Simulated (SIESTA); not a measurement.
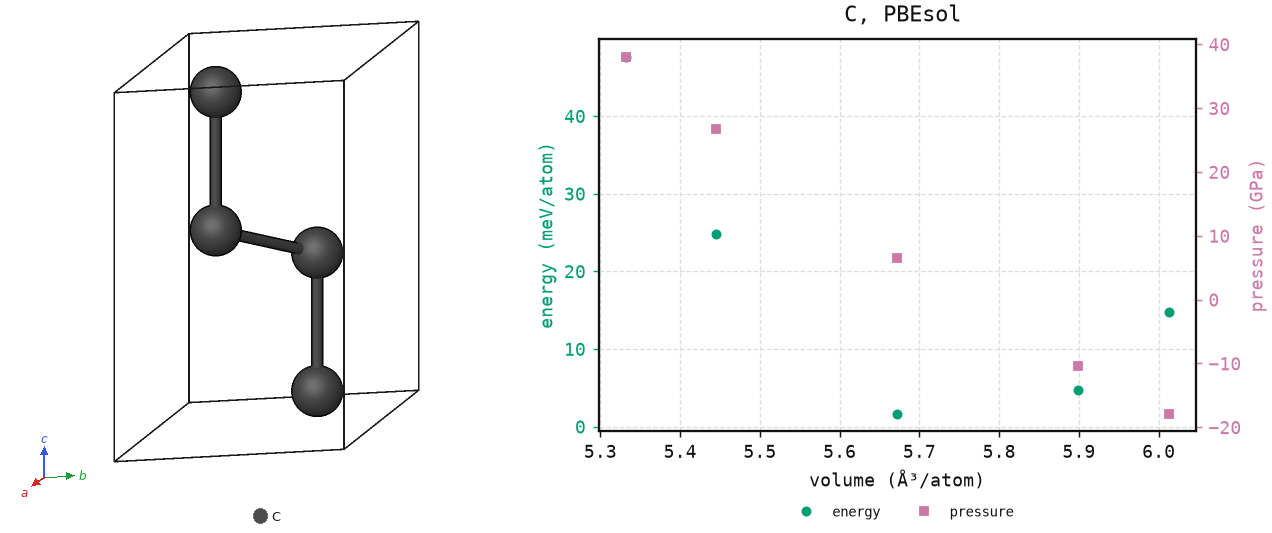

The figure shows the energy and pressure against volume for C, space group P6_3/mmc (No. 194). The conventional cell is drawn beside the plot.

The given structure:
```
C
1.0
     2.52210    0.00000    0.00000
    -1.26105    2.18420    0.00000
     0.00000    0.00000    4.11860
C
4
Direct
  0.66667 0.33333 0.93750
  0.33333 0.66667 0.43750
  0.66667 0.33333 0.56250
  0.33333 0.66667 0.06250
```

Method: DFT in numerical atomic orbitals with pseudopotentials, no spin polarisation; energies at scaled volumes of the given cell, shape and fractions fixed, counted from the fit's minimum, third-order Birch-Murnaghan fit (SIESTA 5.4.2). Level: PBEsol.

```
         setting                                                                     value
          k mesh                                                                   12×12×7
     occupations                                                               Fermi–Dirac
  smearing width                                                                   0.05 eV
      potentials  PseudoDojo 0.4 standard, converted to PSML, two zetas on semicore shells
program settings                                             basis DZP, mesh cutoff 500 Ry
```

The points at volume 5.5587 Å³/atom and 5.7856 Å³/atom are left out of the plot. What values does the calculation give there?

```json
{"volume (Å³/atom)": "5.5587", "energy (meV/atom)": "9.67", "pressure (GPa)": "16.19"}
{"volume (Å³/atom)": "5.7856", "energy (meV/atom)": "0.22", "pressure (GPa)": "-2.29"}
```

Keep in mind: mulliken charges mean little with such far-reaching orbitals; the atomic fractions, and in a volume scan the shape, are frozen while scaling, which makes layered, chain and framework solids too stiff.

A run of the PBEsol equation of state behind this (4 atoms in its input) took 6.8 min of wall time on one thread of Arm Neoverse V2. The host was shared with other jobs.
